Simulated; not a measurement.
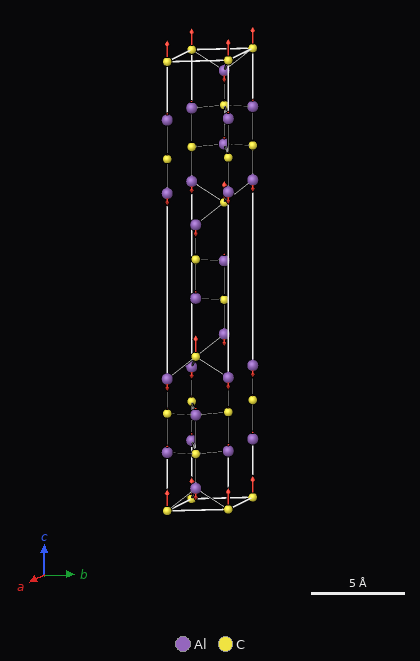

One vibrational mode of crystalline Al4C3 at the zone centre. The red arrows give the relative displacements of the atoms. Style: ball-and-stick. Shown: the conventional cell (3 times the calculation's cell), slightly off an axis. Lengths and directions refer to the drawn axes.

Theory: DFT PBEsol, scalar-relativistic, plane waves, PAW. Set-up: plane-wave cutoff 420 eV; k-point mesh 12 × 12 × 12; occupations gaussian; smearing width 0.05 eV; no spin polarisation.

Frequencies are those without the non-analytic (LO–TO) term.

What mode is this, and where does it lie in the spectrum?

This is the A₂u mode at 552 cm⁻¹, optical level 8 of 12, counted from below, infrared-active by symmetry. All motion is along c; the kinetic energy is shared as C 52 %, Al 48 %.

The PBEsol phonon run behind this took 3.4 min on 2 threads of Arm Neoverse V1, with a peak memory of 1.1 GiB. The host was shared with other jobs. The program was a development build.
